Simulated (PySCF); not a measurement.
**SbAs: band-structure run**

SbAs (2 atoms in the cell), computed with Kohn-Sham DFT of a periodic cell in Gaussian orbitals, revPBE with D4, TZV2P-MOLOPT-SR/GTH-PADE, no spin polarisation (PySCF 2.14.0).

The structure derives from an entry of the Crystallography Open Database.

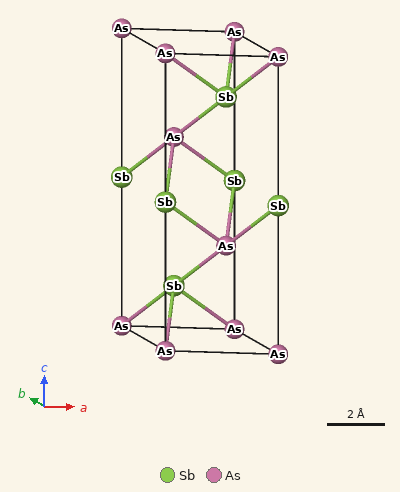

The structure (ball-and-stick view of the cell 3 times as large as that of the calculation, set on its symmetry axes, seen slightly off an axis).

## Key numbers

| quantity | value |
| --- | --- |
| outcome | converged |
| space group (tolerance 0.01 Å) | R-3m (166) |
| electrons treated | 10 |
| free energy | −328.2395 eV |
| total energy | −328.2359 eV |
| dispersion energy | −1.6239 eV |
| Fermi energy | 6.706 eV |
| gap on the k-point mesh | none (metallic) |
| hardware | 2 threads of Intel Xeon (Granite Rapids), 64 GiB of memory available, shared host |
| wall time | 26 s (CPU time 49 s) |
| peak memory | 0.87 GiB |

## Notes

Points of doubt noted for this run: coarse mesh.

## The input
```python
import json
import numpy as np
from pyscf.pbc import gto, scf, dft, df
from pyscf.pbc.tools import pyscf_ase
from ase.io import read

atoms = read('SbAs.cif')
cell = pyscf_ase.cell_from_ase(atoms)
cell.basis = 'TZV2P-MOLOPT-SR-GTH-q5'
cell.pseudo = 'GTH-PADE-q5'
cell.ke_cutoff = 40  # hartree
cell.exp_to_discard = 0.05
cell.precision = 1e-08
cell.max_memory = 4900  # MB
cell.verbose = 4
cell.build()

res = {}
from pyscf.dispersion import dftd4
d = dftd4.DFTD4Dispersion(cell, xc='revpbe', atm=True).get_dispersion(grad=True)
print('dispersion energy = %.10f' % d['energy'])
res['e_disp'] = float(d['energy'])

kpts = cell.make_kpts([4, 4, 4])
mf = dft.KRKS(cell, kpts, xc='GGA_X_PBE_R,GGA_C_PBE')
mf = mf.multigrid_numint()
mf = mf.smearing(sigma=0.00183747, method='gaussian')  # hartree
mf.conv_tol = 1e-07
mf.max_cycle = 60

atoms.calc = pyscf_ase.PySCF(method=mf)
print('ASE energy = %.8f eV' % atoms.get_potential_energy())
mf = atoms.calc.method_scan
res.update(converged=bool(mf.converged), e_tot=mf.e_tot, nelec=cell.nelectron, nao=cell.nao, mesh=list(map(int, cell.mesh)), a=cell.lattice_vectors().tolist(), coords=cell.atom_coords().tolist(),
           mo_energy=[np.real(x).tolist() for x in mf.mo_energy], mo_occ=[np.real(x).tolist() for x in mf.mo_occ])
res.update(e_free=mf.e_free, e_zero=mf.e_zero)
res.update(kpts=cell.get_scaled_kpts(kpts).tolist())
res['parts'] = {k: float(np.real(v)) for k, v in mf.scf_summary.items() if np.isscalar(v)}
json.dump(res, open('results.json', 'w'))
if not mf.converged:
    raise SystemExit('SCF not converged')

print('levels (eV)')
for i, kp in enumerate(res['kpts'][:40]):
    print('k %7.4f %7.4f %7.4f  ' % tuple(kp), ' '.join('%.3f' % (x * 27.211386) for x in res['mo_energy'][i][:10]))

# Mulliken populations
dm, s = np.asarray(mf.make_rdm1()), np.asarray(mf.get_ovlp())
sites = cell.aoslice_by_atom()[:, 2:]
tot = np.einsum('kij,kji->i', dm, s).real / len(kpts)
res['mulliken'] = [cell.atom_charge(i) - tot[a0:a1].sum() for i, (a0, a1) in enumerate(sites)]
print('Mulliken charges', np.round(res['mulliken'], 5))

path = pyscf_ase.bandpath(cell, npoints=40)
scaled = path.kpts
e_kn = mf.get_bands(cell.get_abs_kpts(scaled))[0]
res.update(band_k=np.asarray(scaled).tolist(), bands=np.asarray(e_kn).real.tolist())
for kp, e in zip(scaled, np.asarray(e_kn).real):
    print('k %7.4f %7.4f %7.4f  ' % tuple(kp), ' '.join('%8.3f' % (x * 27.211386) for x in e[:11]))
res['done'] = True
json.dump(res, open('results.json', 'w'))
```

## File SbAs.cif
```
data_SbAs
_cell_length_a 4.29540478
_cell_length_b 4.29540478
_cell_length_c 4.29540478
_cell_angle_alpha 55.88460008
_cell_angle_beta 55.88460008
_cell_angle_gamma 55.88460009
_space_group_name_H-M_alt 'P1'
_space_group_name_Hall 'P 1'
_space_group_IT_number 1
loop_
_space_group_symop_operation_xyz
'x,y,z'
loop_
_atom_site_label
_atom_site_type_symbol
_atom_site_symmetry_multiplicity
_atom_site_Wyckoff_symbol
_atom_site_fract_x
_atom_site_fract_y
_atom_site_fract_z
_atom_site_occupancy
Sb1 Sb 1 a 0.5000000000 0.5000000000 0.5000000000 1
As1 As 1 a 0.0000000000 0.0000000000 0.0000000000 1
```

Launch command:
```bash
OMP_NUM_THREADS=2 python -u run.py > log
```

## Output
```
Discarded 0 diffused primitive functions, 0 contracted functions

PySCF version 2.14.0

[INPUT] verbose = 4
[INPUT] num. atoms = 2
[INPUT] num. electrons = 10
[INPUT] charge = 0
[INPUT] spin (= nelec alpha-beta = 2S) = 0
[INPUT] symmetry False subgroup None
[INPUT] Mole.unit = angstrom
[INPUT] Symbol           X                Y                Z      unit          X                Y                Z       unit  Magmom
[INPUT]  1 Sb     4.556829728638   2.417026147384   1.659346173885 AA    8.611160183402   4.567517454468   3.135709814488 Bohr   0.0
[INPUT]  2 As     0.000000000000   0.000000000000   0.000000000000 AA    0.000000000000   0.000000000000   0.000000000000 Bohr   0.0

nuclear repulsion = -12.7869375841956
number of shells = 6
number of NR pGTOs = 81
number of NR cGTOs = 44
basis = TZV2P-MOLOPT-SR-GTH-q5
ecp = {}
lattice vectors  a1 [8.117138628, 0.000000000, 0.000000000]
                 a2 [4.552590869, 6.720257130, 0.000000000]
                 a3 [4.552590870, 2.414777779, 6.271419629]
dimension = 3
low_dim_ft_type = None
Cell volume = 342.101
exp_to_discard = 0.05
rcut = 29.490365905399738 (nimgs = [5 5 5])
precision = 1e-08
pseudo = GTH-PADE-q5
ke_cutoff = 40
    = [25 25 25] mesh (15625 PWs)
dispersion energy = -0.0596790477
Create scanner for <class 'pyscf.pbc.scf.smearing.SmearingKRKS'>
Set new lattice vectors
[[4.29540478 0.         0.        ]
 [2.40912734 3.55620692 0.        ]
 [2.40912734 1.27784537 3.31869235]]
New geometry
   1 Sb     4.556829728638   2.417026147384   1.659346173885 AA    8.611160183402   4.567517454468   3.135709814488 Bohr
   2 As     0.000000000000   0.000000000000   0.000000000000 AA    0.000000000000   0.000000000000   0.000000000000 Bohr
Discarded 0 diffused primitive functions, 0 contracted functions

******** <class 'pyscf.scf.hf.SmearingKRKS_Scanner'> ********
method = SmearingKRKS_Scanner
initial guess = minao
damping factor = 0
level_shift factor = 0
DIIS = <class 'pyscf.scf.diis.CDIIS'>
diis_start_cycle = 1
diis_space = 8
diis_damp = 0
SCF conv_tol = 1e-07
SCF conv_tol_grad = None
SCF max_cycles = 60
direct_scf = True
direct_scf_tol = 1e-13

******** PBC SCF flags ********
N kpts = 64
Exchange divergence treatment (exxdiv) = ewald
    madelung (= occupied orbital energy shift) = 0.10310083603948461
    Total energy shift due to Ewald probe charge = -1/2 * Nelec*madelung = -0.515504180197
Smearing method = gaussian
DF object = <pyscf.pbc.df.fft.FFTDF object>
XC functionals = GGA_X_PBE_R,GGA_C_PBE
small_rho_cutoff = 0
Uniform grid, mesh = [25 25 25]
Set gradient conv threshold to 0.000316228
nelec by numeric integration = 9.999999999999991
init E= -10.8244056776687
    sigma = 0.00183747  Optimized mu = 0.27473316965  entropy = 0.0484628736231
nelec by numeric integration = 10.000000000000016
    Total E(T) = -11.8614137234518  Free energy = -11.8615027725282  E0 = -11.86145824799
cycle= 1 E= -11.8614137234518  delta_E= -1.04  |g|= 4.74  |ddm|= 45.4
    sigma = 0.00183747  Optimized mu = 0.23803413155  entropy = 0.0241075787469
nelec by numeric integration = 9.999999999999996
    Total E(T) = -11.6565923725918  Free energy = -11.6566366695445  E0 = -11.6566145210681
cycle= 2 E= -11.6565923725918  delta_E= 0.205  |g|= 7.42  |ddm|= 35.9
    sigma = 0.00183747  Optimized mu = 0.247793831115  entropy = 0.0360480711606
nelec by numeric integration = 10.000000000000002
    Total E(T) = -11.9985500997026  Free energy = -11.9986163369519  E0 = -11.9985832183273
cycle= 3 E= -11.9985500997026  delta_E= -0.342  |g|= 0.748  |ddm|= 17.2
    sigma = 0.00183747  Optimized mu = 0.247031937486  entropy = 0.0464498779259
nelec by numeric integration = 10.0
    Total E(T) = -12.002440647582  Free energy = -12.0025259978392  E0 = -12.0024833227106
cycle= 4 E= -12.002440647582  delta_E= -0.00389  |g|= 0.233  |ddm|=  5.6
    sigma = 0.00183747  Optimized mu = 0.246681252907  entropy = 0.0695472900996
nelec by numeric integration = 10.0
    Total E(T) = -12.002762943711  Free energy = -12.0028907347701  E0 = -12.0028268392405
cycle= 5 E= -12.002762943711  delta_E= -0.000322  |g|= 0.039  |ddm|= 1.06
    sigma = 0.00183747  Optimized mu = 0.246445411345  entropy = 0.0724584186616
nelec by numeric integration = 10.0
    Total E(T) = -12.0027679450504  Free energy = -12.0029010852209  E0 = -12.0028345151357
cycle= 6 E= -12.0027679450504  delta_E= -5e-06  |g|= 0.00464  |ddm|= 0.179
    sigma = 0.00183747  Optimized mu = 0.246445225114  entropy = 0.0731498317432
nelec by numeric integration = 10.000000000000007
    Total E(T) = -12.0027668582925  Free energy = -12.0029012689138  E0 = -12.0028340636032
cycle= 7 E= -12.0027668582925  delta_E= 1.09e-06  |g|= 0.00053  |ddm|= 0.0532
    sigma = 0.00183747  Optimized mu = 0.246446099199  entropy = 0.0730999973765
nelec by numeric integration = 10.000000000000002
    Total E(T) = -12.0027669534021  Free energy = -12.0029012724543  E0 = -12.0028341129282
cycle= 8 E= -12.0027669534021  delta_E= -9.51e-08  |g|= 5.1e-05  |ddm|= 0.00608
    sigma = 0.00183747  Optimized mu = 0.246446864871  entropy = 0.0730795620688
```

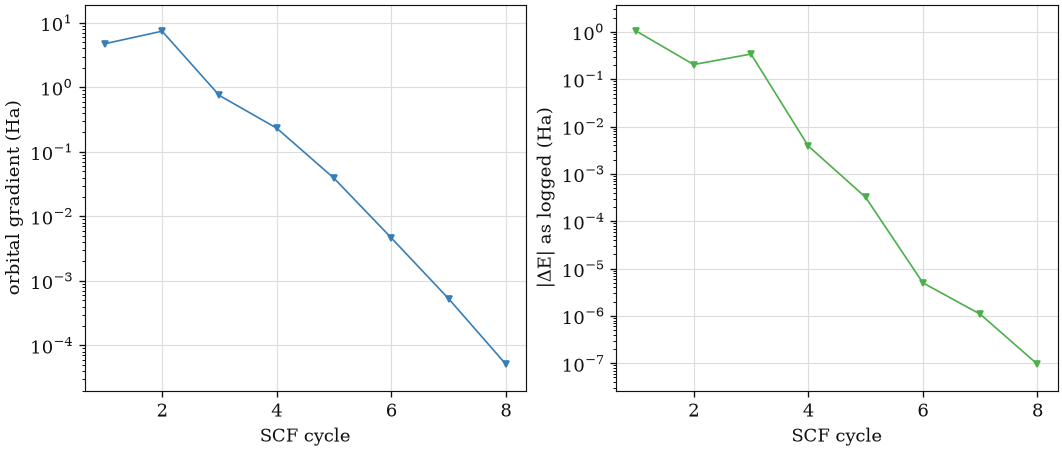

Convergence of the self-consistent field: orbital gradient and size of the energy change against the SCF cycle. The residual falls almost steadily, with no more than small rises.

```
nelec by numeric integration = 9.99999999999999
    Total E(T) = -12.0027669908586  Free energy = -12.0029012723615  E0 = -12.00283413161
Extra cycle  E= -12.0027669908586  delta_E= -3.75e-08  |g|= 0.000123  |ddm|= 0.00135
converged SCF energy = -12.0027669908586
ASE energy = -326.61192590 eV
levels (eV)
k  0.0000  0.0000  0.0000   -6.648 1.342 4.313 5.490 5.490 10.269 10.269 10.775 11.776 12.936
k  0.0000  0.0000  0.2500   -5.918 -0.596 4.681 5.513 5.845 8.122 8.281 8.766 13.024 13.887
k  0.0000  0.0000  0.5000   -4.292 -3.107 5.480 5.895 5.959 6.621 6.689 7.199 15.711 16.195
k  0.0000  0.0000  0.7500   -5.918 -0.596 4.681 5.513 5.845 8.122 8.281 8.766 13.024 13.887
k  0.0000  0.2500  0.0000   -5.918 -0.596 4.681 5.513 5.845 8.122 8.281 8.766 13.024 13.887
k  0.0000  0.2500  0.2500   -5.735 -0.443 3.555 4.313 4.753 8.876 10.637 10.952 11.301 15.654
k  0.0000  0.2500  0.5000   -4.372 -2.169 2.555 3.524 4.192 9.290 9.990 11.280 12.379 16.701
k  0.0000  0.2500  0.7500   -4.785 -1.924 2.694 5.104 5.499 7.156 7.761 11.809 13.635 14.647
k  0.0000  0.5000  0.0000   -4.292 -3.107 5.480 5.895 5.959 6.621 6.689 7.199 15.711 16.195
k  0.0000  0.5000  0.2500   -4.372 -2.169 2.555 3.524 4.192 9.290 9.990 11.280 12.379 16.701
k  0.0000  0.5000  0.5000   -4.247 -1.223 0.897 2.733 3.496 9.563 12.014 12.316 13.675 16.993
k  0.0000  0.5000  0.7500   -4.372 -2.169 2.555 3.524 4.192 9.290 9.990 11.280 12.379 16.701
k  0.0000  0.7500  0.0000   -5.918 -0.596 4.681 5.513 5.845 8.122 8.281 8.766 13.024 13.887
k  0.0000  0.7500  0.2500   -4.785 -1.924 2.694 5.104 5.499 7.156 7.761 11.809 13.635 14.647
k  0.0000  0.7500  0.5000   -4.372 -2.169 2.555 3.524 4.192 9.290 9.990 11.280 12.379 16.701
k  0.0000  0.7500  0.7500   -5.735 -0.443 3.555 4.313 4.753 8.876 10.637 10.952 11.301 15.654
k  0.2500 -0.0000 -0.0000   -5.918 -0.596 4.681 5.513 5.845 8.122 8.281 8.766 13.024 13.887
k  0.2500 -0.0000  0.2500   -5.735 -0.443 3.555 4.313 4.753 8.876 10.637 10.952 11.301 15.654
k  0.2500 -0.0000  0.5000   -4.372 -2.169 2.555 3.524 4.192 9.290 9.990 11.280 12.379 16.701
k  0.2500 -0.0000  0.7500   -4.785 -1.924 2.694 5.104 5.499 7.156 7.761 11.809 13.635 14.647
k  0.2500  0.2500 -0.0000   -5.735 -0.443 3.555 4.313 4.753 8.876 10.637 10.952 11.301 15.654
k  0.2500  0.2500  0.2500   -6.013 -1.073 5.675 5.675 6.016 8.564 8.564 9.339 12.943 14.234
k  0.2500  0.2500  0.5000   -4.939 -2.157 2.594 5.580 6.124 7.712 8.426 11.616 14.118 15.153
k  0.2500  0.2500  0.7500   -4.338 -2.254 2.295 4.147 4.196 9.487 9.815 10.769 11.349 17.928
k  0.2500  0.5000 -0.0000   -4.372 -2.169 2.555 3.524 4.192 9.290 9.990 11.280 12.379 16.701
k  0.2500  0.5000  0.2500   -4.939 -2.157 2.594 5.580 6.124 7.712 8.426 11.616 14.118 15.153
k  0.2500  0.5000  0.5000   -4.513 -2.516 2.720 4.296 4.346 9.935 10.549 11.688 11.781 16.874
k  0.2500  0.5000  0.7500   -3.807 -2.407 1.753 1.809 6.722 7.084 12.351 12.657 13.513 13.611
k  0.2500  0.7500 -0.0000   -4.785 -1.924 2.694 5.104 5.499 7.156 7.761 11.809 13.635 14.647
k  0.2500  0.7500  0.2500   -4.338 -2.254 2.295 4.147 4.196 9.487 9.815 10.769 11.349 17.928
k  0.2500  0.7500  0.5000   -3.807 -2.407 1.753 1.809 6.722 7.084 12.351 12.657 13.513 13.611
k  0.2500  0.7500  0.7500   -4.338 -2.254 2.295 4.147 4.196 9.487 9.815 10.769 11.349 17.928
k  0.5000 -0.0000 -0.0000   -4.292 -3.107 5.480 5.895 5.959 6.621 6.689 7.199 15.711 16.195
k  0.5000 -0.0000  0.2500   -4.372 -2.169 2.555 3.524 4.192 9.290 9.990 11.280 12.379 16.701
k  0.5000 -0.0000  0.5000   -4.247 -1.223 0.897 2.733 3.496 9.563 12.014 12.316 13.675 16.993
k  0.5000 -0.0000  0.7500   -4.372 -2.169 2.555 3.524 4.192 9.290 9.990 11.280 12.379 16.701
k  0.5000  0.2500 -0.0000   -4.372 -2.169 2.555 3.524 4.192 9.290 9.990 11.280 12.379 16.701
k  0.5000  0.2500  0.2500   -4.939 -2.157 2.594 5.580 6.124 7.712 8.426 11.616 14.118 15.153
k  0.5000  0.2500  0.5000   -4.513 -2.516 2.720 4.296 4.346 9.935 10.549 11.688 11.781 16.874
k  0.5000  0.2500  0.7500   -3.807 -2.407 1.753 1.809 6.722 7.084 12.351 12.657 13.513 13.611
Mulliken charges [ 0.33429 -0.33429]
nelec by numeric integration = 9.99999999999999
k  0.0000  0.0000  0.0000     -6.648    1.342    4.313    5.490    5.490   10.269   10.269   10.775   11.776   12.936   12.936
k  0.1000  0.0000  0.0000     -6.530    0.946    4.414    5.482    5.544    9.765    9.783   10.206   12.120   12.888   13.238
k  0.2000  0.0000  0.0000     -6.178   -0.013    4.587    5.486    5.721    8.696    8.782    9.237   12.777   13.272   14.095
k  0.3000  0.0000  0.0000     -5.607   -1.203    4.796    5.566    5.978    7.581    7.810    8.327   13.367   14.638   15.440
k  0.4000  0.0000  0.0000     -4.861   -2.383    5.128    5.765    6.178    6.738    7.019    7.588   14.427   16.362   17.210
k  0.5000  0.0000  0.0000     -4.292   -3.107    5.480    5.895    5.958    6.621    6.690    7.199   15.711   16.195   18.442
k  0.5000  0.0589 -0.0589     -4.229   -3.021    4.595    4.773    5.951    5.989    8.223    8.755   15.683   16.303   17.352
k  0.5000  0.1178 -0.1178     -4.062   -2.788    3.210    3.340    6.080    6.249   10.083   10.503   14.881   15.381   17.434
k  0.5000  0.1767 -0.1767     -3.874   -2.505    2.226    2.227    6.367    6.624   11.711   11.813   13.987   14.181   18.650
k  0.5000  0.2357 -0.2357     -3.796   -2.385    1.746    1.811    6.662    7.007   12.334   12.614   13.555   13.628   18.658
k  0.7643  0.5000  0.2357     -3.796   -2.385    1.746    1.811    6.662    7.007   12.334   12.614   13.555   13.628   18.658
k  0.6983  0.5000  0.3017     -3.941   -2.638    2.130    2.176    6.862    7.263   12.256   12.416   13.431   13.547   18.721
k  0.6322  0.5000  0.3678     -4.229   -3.074    3.173    3.393    6.872    7.259   10.970   11.358   13.905   14.052   18.685
k  0.5661  0.5000  0.4339     -4.473   -3.410    4.720    5.042    6.816    7.143    8.894    9.543   15.013   15.482   17.648
k  0.5000  0.5000  0.5000     -4.566   -3.531    6.248    6.248    7.034    7.034    7.208    7.967   15.843   16.834   17.755
k  0.4000  0.4000  0.4000     -5.081   -2.847    6.040    6.040    6.906    7.404    7.404    8.318   14.715   16.150   16.150
k  0.3000  0.3000  0.3000     -5.740   -1.698    5.774    5.774    6.354    8.136    8.136    8.970   13.452   14.785   14.785
k  0.2000  0.2000  0.2000     -6.240   -0.439    5.601    5.601    5.633    9.013    9.013    9.720   12.530   13.776   13.776
k  0.1000  0.1000  0.1000     -6.545    0.743    4.797    5.515    5.515    9.860    9.860   10.432   11.979   13.150   13.150
k  0.0000  0.0000  0.0000     -6.648    1.342    4.313    5.490    5.490   10.269   10.269   10.775   11.776   12.936   12.936
k  0.0613  0.0000 -0.0613     -6.528    0.977    4.356    5.386    5.648    9.554    9.657   10.575   12.098   12.752   13.407
k  0.1226  0.0000 -0.1226     -6.171    0.105    4.196    5.399    6.082    8.140    8.171   10.787   12.599   12.711   14.927
k  0.1839  0.0000 -0.1839     -5.595   -0.920    3.553    5.844    6.680    6.762    6.868   11.198   12.851   13.500   16.505
k  0.2452  0.0000 -0.2452     -4.847   -1.859    2.756    5.189    5.582    7.074    7.681   11.761   13.562   14.552   16.994
k  0.3065  0.0000 -0.3065     -4.094   -2.492    2.017    4.176    4.640    8.284    8.795   12.407   14.665   14.866   15.938
k  0.3678  0.0000 -0.3678     -3.896   -2.309    1.434    3.411    3.981    9.741   10.035   12.386   13.020   16.105   17.618
k  0.6322  0.3678  0.0000     -3.896   -2.309    1.434    3.411    3.981    9.741   10.035   12.386   13.020   16.105   17.618
k  0.5661  0.4339  0.0000     -4.136   -1.571    1.033    2.903    3.597   10.286   11.386   11.438   13.494   17.832   18.502
k  0.5000  0.5000  0.0000     -4.247   -1.223    0.897    2.733    3.496    9.563   12.014   12.316   13.675   16.993   18.877
k  0.6322  0.6322  0.2357     -3.995   -2.342    1.284    3.892    3.968   10.199   10.685   11.237   12.885   16.987   18.251
k  0.6057  0.6057  0.2885     -4.038   -2.710    1.709    4.246    4.365    9.725   10.465   11.927   12.782   16.160   17.407
k  0.5793  0.5793  0.3414     -4.211   -3.037    2.597    4.654    4.945    9.094    9.872   11.910   12.944   15.664   16.906
k  0.5529  0.5529  0.3943     -4.394   -3.302    3.798    5.181    5.629    8.338    9.026   10.515   14.151   15.649   16.842
k  0.5264  0.5264  0.4471     -4.521   -3.472    5.174    5.795    6.410    7.552    8.042    8.975   15.343   16.124   17.179
k  0.5000  0.5000  0.5000     -4.566   -3.531    6.248    6.248    7.034    7.034    7.208    7.967   15.843   16.834   17.755
k  0.5000  0.0000  0.0000     -4.292   -3.107    5.480    5.895    5.958    6.621    6.690    7.199   15.711   16.195   18.442
k  0.5661  0.0920  0.0920     -4.250   -3.050    4.139    5.433    5.890    7.265    7.347    8.169   14.419   17.061   18.512
k  0.6322  0.1839  0.1839     -4.138   -2.887    2.806    4.807    5.107    8.233    8.678    9.771   13.075   16.870   18.180
k  0.6983  0.2759  0.2759     -4.014   -2.644    1.804    4.312    4.437    9.246    9.832   11.510   11.968   16.714   18.054
k  0.7643  0.3678  0.3678     -3.995   -2.342    1.284    3.892    3.968   10.199   10.685   11.237   12.885   16.987   18.251
```
